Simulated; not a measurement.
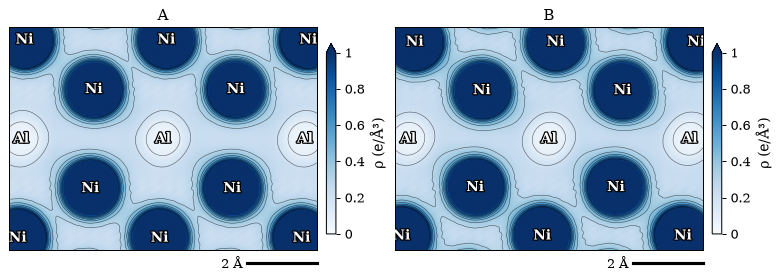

AlNi3. The valence charge density (pseudo) of two cells that differ in size and shape, on the (011̄) plane of each (indices in the axes of the calculation cell), at one length scale and on one colour scale; one has 10.8 and the other 11.5 Å³ an atom.

Theory: DFT PBEsol, scalar-relativistic, plane waves, PAW.

The density is the valence pseudo-density of a PAW calculation; it isn't the true density close to the nuclei.

The larger cell:

```
Al Ni
1.0
     0.06945    2.87753    2.87753
     2.87753    0.06945    2.87753
     2.87753    2.87753    0.06945
Al Ni
1 3
Direct
  0.50000 0.50000 0.50000
  0.25000 0.25000 0.25000
  0.00000 0.00000 0.00000
  0.75000 0.75000 0.75000
```

The smaller cell: a = 4.038 Å, b = 4.038 Å, c = 4.038 Å, α = 56.82°, β = 56.82°, γ = 56.82°.

> Which is the denser cell? Describe the effect of the change.

Panel B is the smaller cell, by 6 % in volume. From the larger cell to the smaller, the shortest Al–Ni contact goes from 2.44 to 2.37 Å, and the density at its midpoint from 0.31 to 0.35 e/Å³; Ni–Ni goes from 2.44 to 2.37 Å, and the density at its midpoint from 0.34 to 0.39 e/Å³; the pressure goes from −8 to 4.6 GPa.

PAW datasets: the set soft_1.

Of two timed runs behind this (PBEsol single point; inputs of 4 atoms), the shorter needed 7.8 s of wall time and the longer 9.9 s, on 4 threads of AMD EPYC 7R43 (Zen 3). Launch command: `dft run input.yaml --threads 4 --pin off --max-ram 8192MiB --backend cpu --events-out ev --progress --plain --runs-dir out`. The hosts were shared, and the program was a development build.
